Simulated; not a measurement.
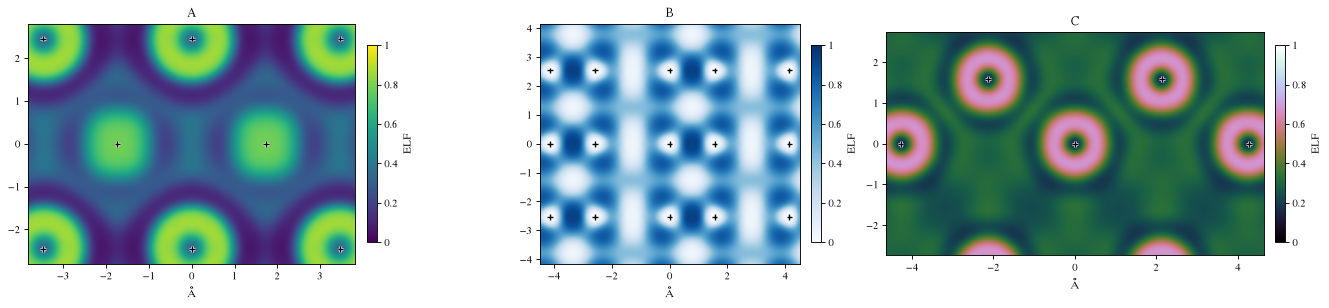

The electron localisation function of 3 systems, each on a plane through atoms (crosses mark nuclei in the plane).

All numbers below come from DFT, PBEsol, PAW with the program's default frozen-core files, scalar-relativistic.

System 1: YRh, the (011̄) plane of the conventional cell. Space group Pm-3m; computed pressure about −8 GPa in this cell; computed without spin polarisation.

```
Y Rh
1.0
     3.47382    0.00000    0.00000
     0.00000    3.47382    0.00000
     0.00000    0.00000    3.47382
Y Rh
1 1
Direct
  0.50000 0.50000 0.50000
  0.00000 0.00000 0.00000
```

System 2: Ru, the (110) plane of the conventional cell. Space group P6₃/mmc; changed on purpose from its base cell (equal xx and yy strain of +2 %, PAW files); computed pressure about −17 GPa in this cell; computed without spin polarisation.

```cif
data_structure
_symmetry_space_group_name_H-M 'P 1'
_symmetry_Int_Tables_number 1
_cell_length_a 2.7599
_cell_length_b 2.7599
_cell_length_c 4.2819
_cell_angle_alpha 90.000
_cell_angle_beta 90.000
_cell_angle_gamma 120.000
_cell_volume 28.25
loop_
_atom_site_label
_atom_site_type_symbol
_atom_site_fract_x
_atom_site_fract_y
_atom_site_fract_z
_atom_site_occupancy
Ru1 Ru 0.33333 0.66667 0.25000 1
Ru2 Ru 0.66667 0.33333 0.75000 1
```

System 3: C, the (11̄0) plane of the conventional cell. Space group P6₃/mmc; computed pressure about −12 GPa in this cell.

```yaml
crystal:
  lattice:
    - [2.53880, 0.00000, 0.00000]
    - [-1.26940, 2.19867, 0.00000]
    - [0.00000, 0.00000, 4.14588]
  atoms:
    - { symbol: C, position: [0.33333, 0.66667, 0.06250] }
    - { symbol: C, position: [0.66667, 0.33333, 0.56250] }
    - { symbol: C, position: [0.33333, 0.66667, 0.43750] }
    - { symbol: C, position: [0.66667, 0.33333, 0.93750] }
```

> Match each panel to its system.

Panel A is system 1, YRh: the plane holds Y and Rh. Y–Rh (3.01 Å): the ELF is about 0.20 at the midpoint: no localised pair shows between them. Panel B is system 3, C: the plane holds C. C–C (1.55 Å): the ELF peaks at about 0.95 between the atoms: a covalent bond. Panel C is system 2, Ru: the plane holds Ru. Ru–Ru (2.67 Å): the ELF is about 0.35 at the midpoint.

Time and hardware: 3 timed runs behind this (inputs of 2 to 4 atoms) took 2.5 to 4.1 s of wall time each, on one thread of various Arm Neoverse and Intel Xeon processors. Launch command of the longest: `dft run input.yaml --threads 1 --pin off --max-ram 3072MiB --backend cpu --events-out ev --progress --plain --runs-dir out`. The hosts were shared with other jobs. The program was a development build.
